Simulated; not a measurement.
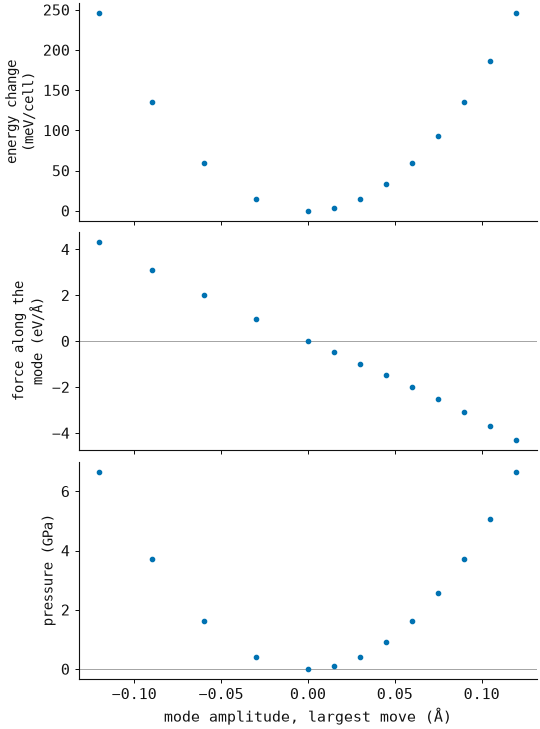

Computed with an electronic-structure code: a normal mode of the cell frozen into a crystal at growing amplitude, by plane-wave density functional theory with PAW datasets, free energies less that of the undisturbed cell, pressure positive in compression; scalar-relativistic. Level: PBEsol, no spin polarisation.

- wave cutoff: 420 eV
- k mesh: 26×26×14
- occupations: Gaussian
- smearing width: 0.15 eV
- k shift: (0, 0, 0) (mesh steps)
- start: relaxed

The given structure:
```xyz
2
Lattice="-1.4451 1.4451 1.3600 1.4451 -1.4451 1.3600 2.8902 2.8902 0.0000" Properties=species:S:1:pos:R:3 pbc="T T T"
Cu    0.0000    0.0000    0.0000
Cu    1.4451    1.4451    1.3600
```

Displacement pattern for amplitude 1 (x, y, z for each atom, in the order of the cell):
| atom | x | y | z |
| --- | --- | --- | --- |
| Cu1 | 0.71 | 0.71 | 0.00 |
| Cu2 | −0.71 | −0.71 | 0.00 |

Energy change, force along the mode and pressure against mode amplitude for Cu, space group I4/mmm (No. 139).

The points at mode amplitude −0.09, −0.03, 0.06 and 0.12 follow from computed ones by symmetry.

The energy rises on both sides of the starting structure, which is therefore the lowest of these points. The energy change is 245.7 meV/cell at mode amplitude −0.120 Å and 245.7 meV/cell at 0.120 Å; the lowest computed point is at mode amplitude 0.000 Å (0.0 meV/cell). The force along the mode falls from 4.30 eV/Å at mode amplitude −0.120 Å to −4.30 eV/Å at 0.120 Å, and changes sign near 0.000 Å. The pressure goes from 6.668 GPa at mode amplitude −0.120 Å to 6.668 GPa at 0.120 Å, not monotonically, with a low of −0.001 GPa at 0.000 Å. The harmonic force constant k (E = k x²/2 near the start) is 32.4 eV/Å².

Run times: 9 of the runs behind this (PBEsol single point; inputs of 2 atoms) took 30 to 49 s of wall time each (median 37 s), on 2 threads of Intel Xeon at 2.5 GHz (Skylake/Cascade Lake). Launch command: `dft run input.yaml --threads 2 --pin off --max-ram 5120MiB --backend cpu --events-out ev --progress --plain --runs-dir out`. The hosts were shared with other jobs. The program was a development build.
